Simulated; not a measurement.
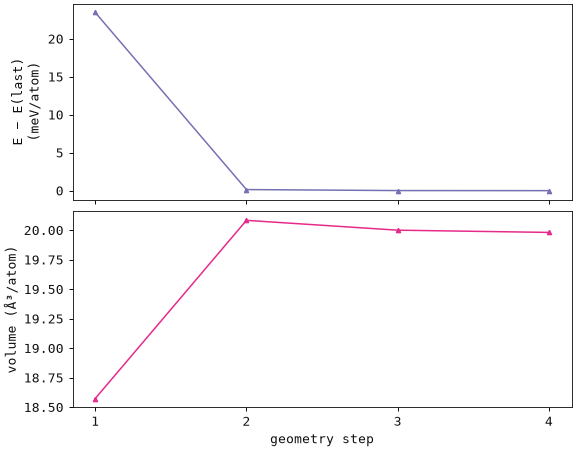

History of a geometry optimisation. Ga2Au (Fm-3m, 3 atoms in the cell); DFT PBE, scalar-relativistic, plane waves, PAW; cutoff 420 eV, 12×12×12 k-mesh, Gaussian smearing of 0.1 eV. Atoms and cell relax. A closing SCF on a freshly chosen basis isn't drawn.

The optimisation met its thresholds at geometry 4, counting the start as the first. The energy fell by about 23 meV/atom from the first step to the last. All forces vanish by symmetry, so only the cell moves. The volume grows from 18.6 to 20.0 Å³ per atom (+8 %).

The PBE cell relaxation behind this (3 atoms in its input) needed 14 s (wall time) on 2 threads of Arm Neoverse V2, with a peak memory of 0.41 GiB. The host was shared with other jobs. The program was a development build.
